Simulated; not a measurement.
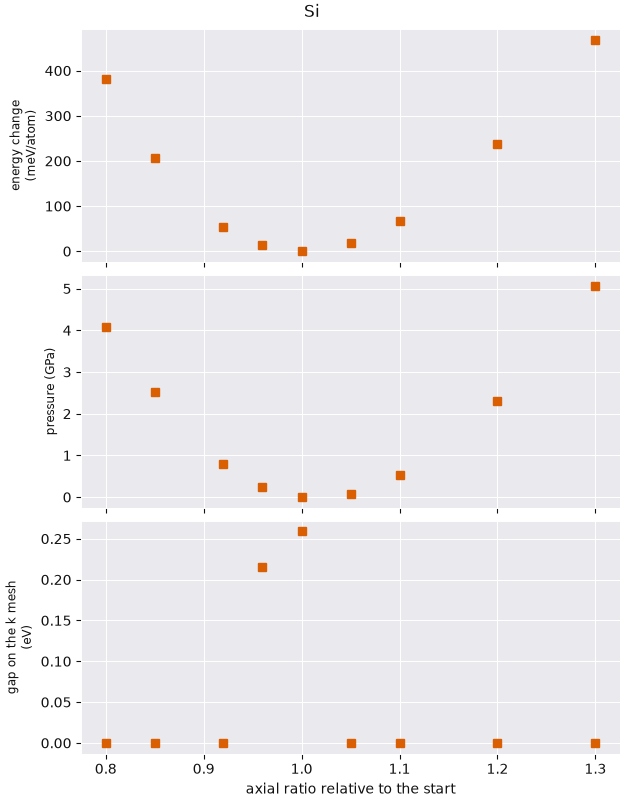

How it was computed, with an electronic-structure code: deformation of a crystal at fixed volume, lengths along the axis scaled against those across it, fractional coordinates fixed, by plane-wave density functional theory with PAW datasets, free energies less that of the undisturbed cell, pressure positive in compression; scalar-relativistic. Level: PBE, no spin polarisation.

- wave cutoff: 420 eV
- k mesh: 12×12×12
- occupations: Gaussian
- smearing width: 0.05 eV
- k shift: (0, 0, 0) (mesh steps)
- start: relaxed
- path: tetragonal
- axis direction: (0, 0, 1) (Cartesian unit vector)

The given structure:
```xyz
4
Lattice="-3.3458 3.3458 1.9305 3.3458 -3.3458 1.9305 3.3458 3.3458 -1.9305" Properties=species:S:1:pos:R:3 pbc="T T T"
Si    1.1952    1.1952    0.0000
Si    2.1506    2.1506    1.9305
Si    2.1506   -2.1506    1.9305
Si   -2.1506    2.1506    1.9305
```

Figure. Energy change, pressure and gap on the k mesh against relative axial ratio for Si, space group I4/mmm (No. 139).

The energy change is 381 meV/atom at relative axial ratio 0.80 and 469 meV/atom at 1.30; the lowest computed point is at relative axial ratio 1.00 (0 meV/atom), and no other minimum shows. The pressure goes from 4.074 GPa at relative axial ratio 0.80 to 5.074 GPa at 1.30, not monotonically, with a low of 0.000 GPa at 1.00. The gap on the k mesh is closed at 7 of the 9 points and is largest, 0.259 eV, at 1.00.

Note: the atomic fractions, and in a volume scan the shape, are frozen while scaling, which makes layered, chain and framework solids too stiff.

Timing: 9 of the runs behind this (PBE single point; inputs of 4 atoms) took 8.3 to 11 s of wall time each (median 9.1 s), on one thread of Intel Xeon Platinum 8375C (Ice Lake). Launch command: `dft run input.yaml --threads 1 --pin off --max-ram 2560MiB --backend cpu --events-out ev --progress --plain --runs-dir out`. The hosts were shared, and the program was a development build.
